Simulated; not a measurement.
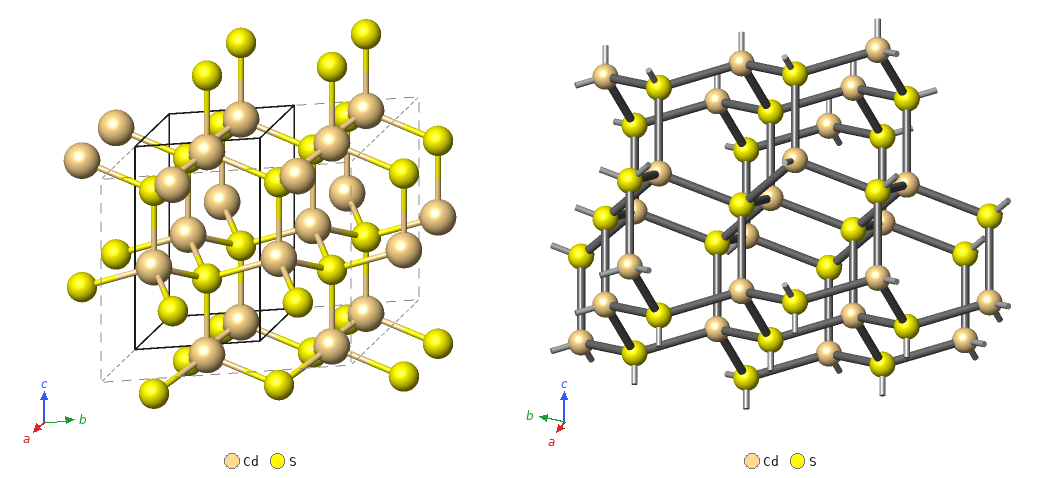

Left: the structure. Right: its underlying net. Nodes are coloured by element. Short stubs are edges that leave the cut-out.

CdS (space group P6_3mc, No. 186). Coordinates: the geometry relaxed with DFT PBE, scalar-relativistic, plane waves, PAW.

Bonds are taken as Cd–S below 2.9 Å; no other contact counts. Simplification: prune 0- and 1-connected atoms, fold 2-connected ones into links.

The result is a uninodal 4-connected, three-periodic net: Cd and S are 4-connected nodes. It is the lon net, known from lonsdaleite, wurtzite and tridymite. It is a single net, without interpenetration.

```
    node  links  point symbol  coordination sequence
Cd and S      4            6⁶          4 12 25 44 67
```

Timing: a run of the PBE cell relaxation behind this needed 26 s of wall time on 2 threads of Intel Xeon Platinum 8259CL (Skylake/Cascade Lake). Shared host; development build.
